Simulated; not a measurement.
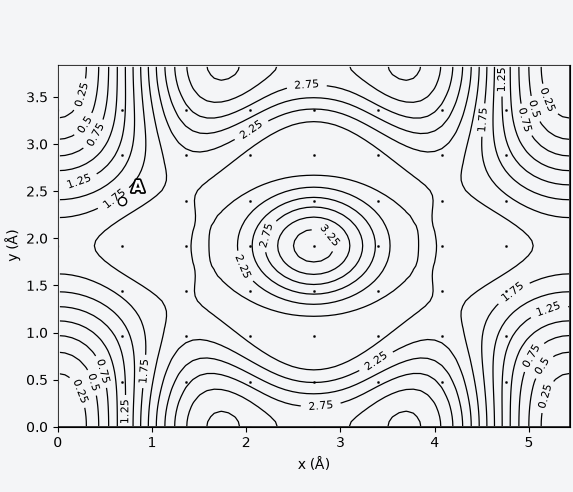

Si (Fd-3m, No. 227; 12 atoms in the cell). Gamma surface: rigid slide across a plane, one fault a cell; the plane is (0 1 1) of the conventional cell. Places are given modulo a cell vector. The map is drawn in real space over the plane of the slide. Nothing is relaxed (rigid halves, spacing across the cut fixed). The scan uses an 8 × 8 grid; 25 points were computed and 39 follow by symmetry. All energies are given in J/m² relative to the lowest grid point. The band gap closes in part of the range. The calculation used DFT PBEsol, scalar-relativistic, plane waves, PAW. Settings: cutoff 420 eV, k-mesh 6×9×3 in the order of the run's cell vectors, gaussian smearing 0.05 eV, no spin polarisation.

Drawn: contour lines labelled in J/m², dots at the grid points, the outline of one cell of the plane, the point A. Between grid points the surface is interpolated.

Is A at rest? If not, where is it pushed?

Answer. A, at (1/8, 5/8) of the cell vectors, is not a stationary point. The computed force is 1.6 eV/Å in the plane, pointing up and left in the picture (components −0.9 and 1.3 eV/Å, for the cell of 20.87 Å², or 1.3 J/m² for each Å).

PAW datasets: the set soft_1.

Timing: the run behind this (12 atoms in its input) took 18 min of wall time on 2 threads of Arm Neoverse N1. Launch command: `dft run input.yaml --threads 2 --pin off --max-ram 4096MiB --backend cpu --events-out ev --progress --plain --runs-dir out`. The host was shared with other jobs. The program was a development build.
